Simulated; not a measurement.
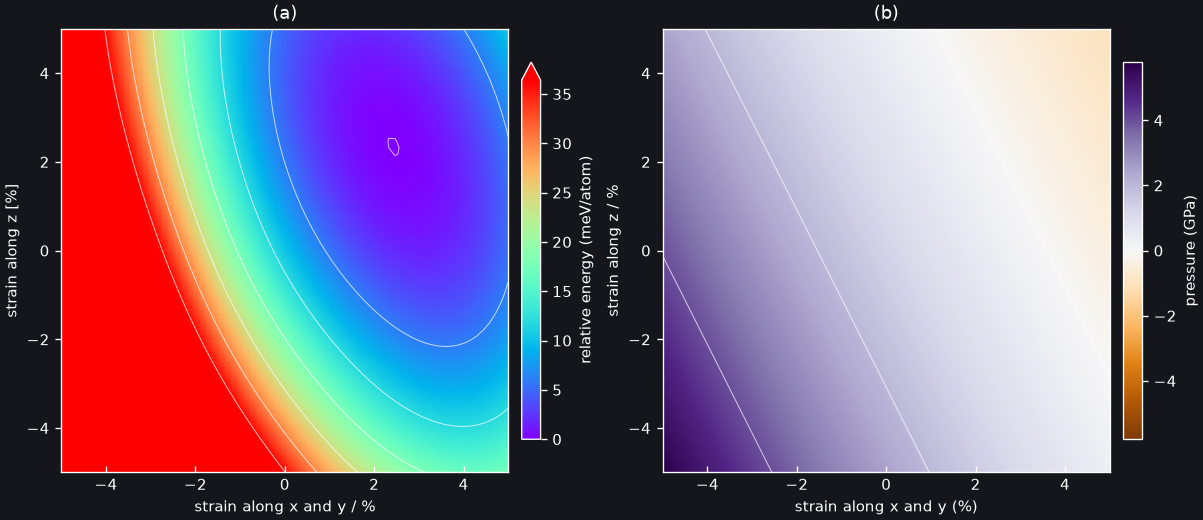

Rb₂S (Fm-3m, No. 225; 3 atoms in the cell). 
- The cell is strained homogeneously, by one strain along x and y and another along z, with fractional coordinates fixed (x, y and z along the cube axes).
- First axis: strain along x and y. Second axis: strain along z.
- The grid has 5 × 5 points.
- Points are written as (first, second).
- All energies are given in meV/atom relative to the lowest grid point.
- The reference cell is the one listed in the database, not relaxed at this level.
- The calculation used an electronic-structure code, DFT PBE, scalar-relativistic, plane waves, PAW. Settings: cutoff 420 eV, k-mesh 6×6×6, gaussian smearing 0.05 eV, no spin polarisation.

Panel (a) is the energy and panel (b) the computed pressure on the same grid.

The picture shows a smooth colour map with a few white contour lines, one colour for all values above the top of the scale. Between grid points the surface is interpolated.

Q: How does the pressure vary over the map, and what is it at the lowest grid point?

A: It runs from −1.0 GPa at (5.0 %, 5.0 %) to 5.8 GPa at (−5.0 %, −5.0 %). At the lowest grid point, (2.5 %, 2.5 %), it is 0.0 GPa.
